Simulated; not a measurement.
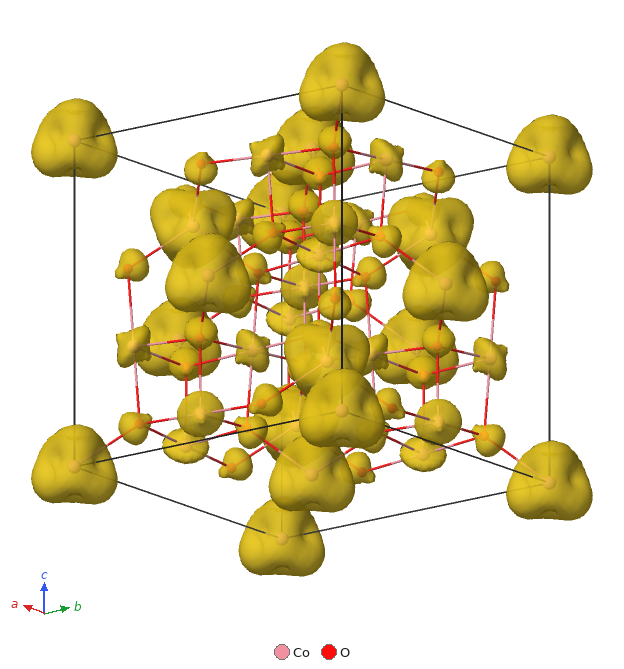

Figure. Co₃O₄. Isosurfaces of the spin density (up minus down) at +0.08 (yellow) and −0.08 e/Å³ (cyan), seen at an oblique angle. Sticks mark near contacts.

Space group Fd-3m (the run itself found Imma); a cell that goes back to a database of computed crystals (as listed there, or changed since), not necessarily the ambient phase; the program warned that this state isn't the lowest known; spin-polarised.

Computed with DFT PBEsol, scalar-relativistic, plane waves, PAW.

The density is the valence pseudo-density of a PAW calculation; it isn't the true density close to the nuclei.

### Describe the spin distribution.

The largest spin moments sit on Co: +2.1 μB (×8) in one cell of 56 atoms, with smaller moments on other sites: Co (up to +0.12 μB) and O (up to +0.08 μB): parallel moments (a ferromagnetic arrangement) in this solution. The cell of the calculation (14 atoms) carries 6.0 μB of net spin moment. Only one sign reaches the isovalue.

The run behind this (14 atoms in its input, 3 SCF iterations) needed 7 min of wall time on 4 threads of Intel Xeon Platinum 8259CL (Skylake/Cascade Lake), with a peak memory of 5.4 GiB. The host was shared, and the program was a development build.
